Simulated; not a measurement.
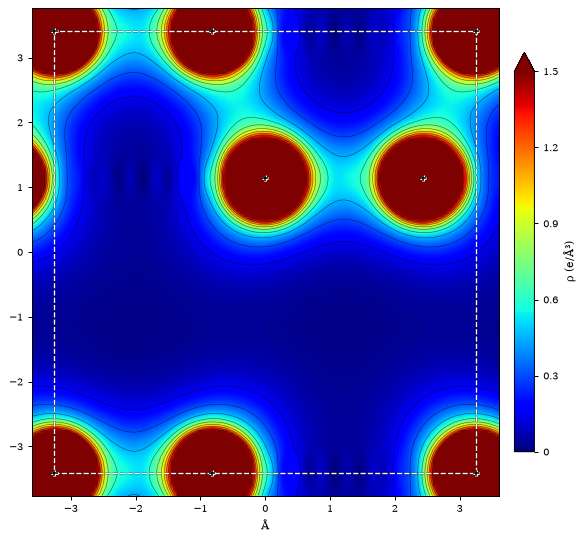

The valence pseudo-density on a plane through atoms (crosses mark nuclei in the plane).

The calculation used DFT r2SCAN, scalar-relativistic, plane waves, PAW.

Candidates:
A. Ge, a = 3.94 Å, b = 3.94 Å, c = 6.50 Å, α = 90.00°, β = 90.00°, γ = 120.00°. Space group P6₃/mmc; a structure from a database of computed crystals, not necessarily the ambient phase; changed on purpose from its base cell (strain -0.015 along x and y, -0.015 along z, atoms carried along); computed pressure about 4 GPa in this cell.
B. WS₂, a = 3.18 Å, b = 3.18 Å, c = 35.31 Å, α = 90.00°, β = 90.00°, γ = 120.00°. Space group P-3m1; a cell that goes back to a database of computed crystals (as listed there, or changed since), not necessarily the ambient phase.

### Which candidate gave the map?

Candidate A: Ge on the (110) plane of the conventional cell, which holds Ge. Ge–Ge (2.42 Å): ρ is about 0.55 e/Å³ halfway.

Of two timed runs behind this (r2SCAN single point; inputs of 4 to 12 atoms), the shorter needed 7.5 s of wall time and the longer 35 s, on 2 threads of Intel Xeon 6975P-C (Granite Rapids) or Intel Xeon Platinum 8175M (Skylake/Cascade Lake). The hosts were shared, and the program was a development build.
